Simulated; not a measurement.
Input file:

```
crystal:
  lattice:
    - [0.0, 4.6324405258, 6.5502503473]
    - [-4.0118111769, -2.3162202629, 6.5502503473]
    - [4.0118111769, -2.3162202629, 6.5502503473]
  atoms:
    - { symbol: Al, position: [0.9997014523, 0.9997014523, 0.9997014523] }
    - { symbol: Al, position: [0.9997014523, 0.4997014523, 0.4997014523] }
    - { symbol: Al, position: [0.4997014523, 0.4997014523, 0.9997014523] }
    - { symbol: Al, position: [0.4997014523, 0.9997014523, 0.4997014523] }
    - { symbol: Ga, position: [0.5002093936, 0.5002093936, 0.5002093936] }
    - { symbol: Ga, position: [0.5002093936, 0.0002093936, 0.0002093936] }
    - { symbol: Ga, position: [0.0002093936, 0.0002093936, 0.5002093936] }
    - { symbol: Ga, position: [0.0002093936, 0.5002093936, 0.0002093936] }
    - { symbol: As, position: [0.1248616694, 0.1248616694, 0.1248616694] }
    - { symbol: As, position: [0.1248616694, 0.6248616694, 0.6248616694] }
    - { symbol: As, position: [0.6248616694, 0.6248616694, 0.1248616694] }
    - { symbol: As, position: [0.6248616694, 0.1248616694, 0.6248616694] }
    - { symbol: As, position: [0.6252284847, 0.6252284847, 0.6252284847] }
    - { symbol: As, position: [0.6252284847, 0.1252284847, 0.1252284847] }
    - { symbol: As, position: [0.1252284847, 0.1252284847, 0.6252284847] }
    - { symbol: As, position: [0.1252284847, 0.6252284847, 0.1252284847] }
basis:
  ecutwfc: 500
kpoints:
  mp_grid: { grid: [6, 6, 6] }
hamiltonian:
  xc: r2scan
scf:
  occupations: { method: gaussian, width: 0.02 }
output:
  forces: true
  stress: true
  eigenvalues: true
  write_density: true
  write_potential: true
  elf: true
  volumetric_format: npy
relax:
  adjacent_minimum: "off"
  f_tol: 0.015
  max_steps: 60
  cell: { stress_tol: 0.15 }
```

Command:

```sh
dft run input.yaml --threads 2 --pin off --max-ram 5120MiB --backend cpu --events-out ev --progress --plain --runs-dir out
```

Space group R3m; a structure from a database of computed crystals, not necessarily the ambient phase.

Theory: DFT r2SCAN, scalar-relativistic, plane waves, PAW.

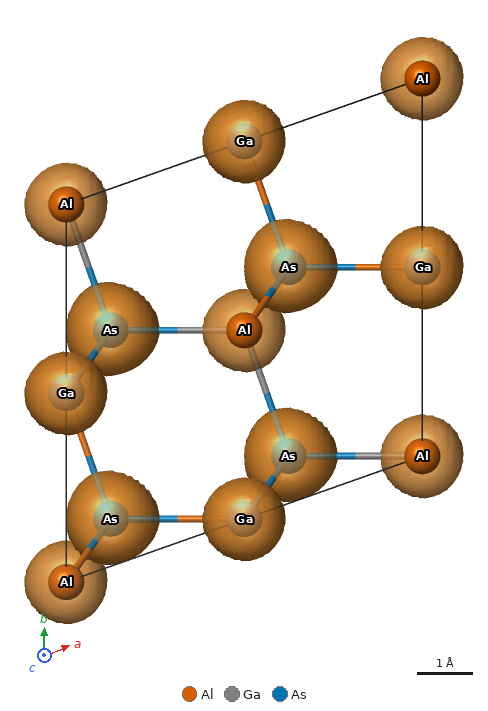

AlGaAs$_{2}$. Isosurface of the valence charge density (pseudo) at 0.8 e/Å³ (orange), seen along the c axis. Sticks mark near contacts.

> How is the density connected at this value?

At this value the density breaks into separate islands; it holds about 70 % of the electrons treated as valence (semicore included). It bridges none of the near contacts. It is pinched off along the sampled Al–As (2.45 Å) and Ga–As (2.46 Å) contacts. On the grid the lowest density along these lines, outside the cores, is 0.36 e/Å³ (Al–As, 2.45 Å) and 0.47 e/Å³ (Ga–As, 2.46 Å).

The r2SCAN cell relaxation behind this (16 atoms in its input) took 2.4 min of wall time on 2 threads of Intel Xeon 6975P-C (Granite Rapids), with a peak memory of 2.2 GiB. The host was shared with other jobs. The program was a development build.
